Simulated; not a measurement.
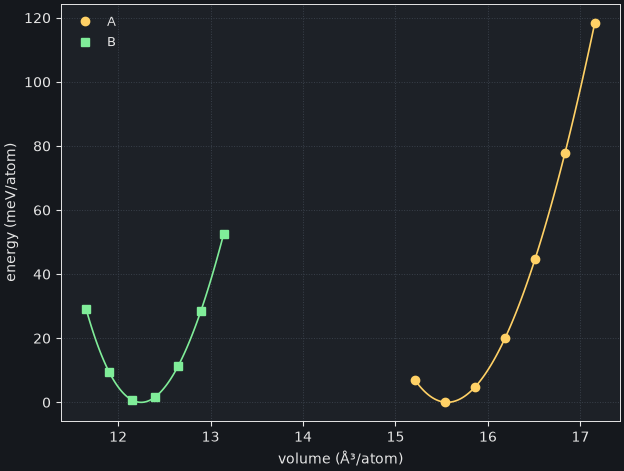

The figure compares two calculations of the energy against volume, each curve from its own zero. The first is for TaRu, space group Pm-3m (No. 221).

The cell holds 2 atoms.

How it was computed, with an electronic-structure code: plane-wave DFT, no spin polarisation; energies at scaled volumes of the given cell, shape and fractions fixed, counted from the fit's minimum, third-order Birch-Murnaghan fit. Level: HSE06.

- k mesh: 6×6×6
- occupations: Fermi–Dirac
- smearing width: 0.05 eV
- potentials: built-in PAW
- wave cutoff: 420 eV
- density cutoff: 1680 eV

In the second, Ta is replaced by Si on all its sites, which gives SiRu in the same structure.

**Which of A and B is the second calculation, and what did the change do?**

B. The equilibrium volume falls from 15.56 to 12.25 Å³/atom (−21 %) and the bulk modulus rises from 273 to 295 GPa (+8.1 %).

V0 and the bulk modulus come from third-order Birch–Murnaghan fits.

Run times: of two timed runs behind this (HSE06 equation of state; inputs of 2 atoms), the shorter took 81 s of wall time and the longer 2.7 min, on 2 threads of AMD EPYC 7R13 (Zen 3). The hosts were shared, and the program was a development build.
